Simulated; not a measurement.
GaN

Input

```
crystal:
  lattice:
    - [3.1889304, 0.0, 0.0]
    - [-1.5944652, 2.76169474, 0.0]
    - [0.0, 0.0, 5.19235725]
  atoms:
    - { symbol: Ga, position: [0.66666667, 0.33333333, 0.49908371] }
    - { symbol: Ga, position: [0.33333333, 0.66666667, 0.99908371] }
    - { symbol: "N", position: [0.66666667, 0.33333333, 0.87591629] }
    - { symbol: "N", position: [0.33333333, 0.66666667, 0.37591629] }
basis:
  ecutwfc: 420
kpoints:
  mp_grid: { grid: [12, 12, 6] }
hamiltonian:
  xc: lda
scf:
  occupations: { method: gaussian, width: 0.02 }
output:
  forces: true
  stress: true
  eigenvalues: true
  write_density: true
  write_potential: true
  elf: true
  volumetric_format: npy
relax:
  adjacent_minimum: "off"
  f_tol: 0.005
  max_steps: 80
  cell: { stress_tol: 0.05 }
```

Command:

```sh
dft run input.yaml --threads 4 --pin off --max-ram 8192MiB --backend cpu --events-out ev --progress --plain --runs-dir out
```

Below, planes, directions and counts refer to the conventional cell (a = 3.15 Å, b = 3.15 Å, c = 5.14 Å, α = 90.00°, β = 90.00°, γ = 120.00°).

The fields are those of the relaxed geometry.

Space group P6₃mc; a cell that goes back to a database of computed crystals (as listed there, or changed since), not necessarily the ambient phase.

Method: DFT LDA, scalar-relativistic, plane waves, PAW.

What will maps of the valence pseudo-density and electron localisation function show?

Answer. Ga–N (1.93 Å): ρ at the midpoint is about 0.79 e/Å³; the ELF peaks at about 0.85 in the valence shell of N, 0.6 Å from its nucleus, and is about 0.50 at the midpoint.

Metal or insulator at this level of theory?

Answer. It is gapped, with a Kohn–Sham gap of 2.1 eV on the k-point mesh, an upper bound to the gap of this method.

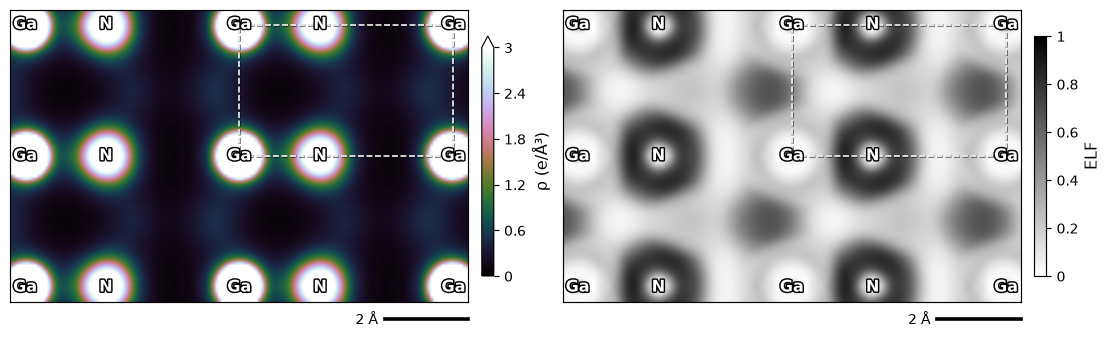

Computed valence pseudo-density and electron localisation function on the (11̄0) plane of the conventional cell, in this order. Atoms just off the plane (Ga, 0.9 Å away and N, 0.9 Å away) can leave unmarked features too.

The density is the valence pseudo-density of a PAW calculation; it isn't the true density close to the nuclei.

Run time: the LDA cell relaxation behind this (4 atoms in its input) took 29 s (wall time) on 4 threads of Intel Xeon at 2.7 GHz, with a peak memory of 0.47 GiB. The host was shared, and the program was a development build.
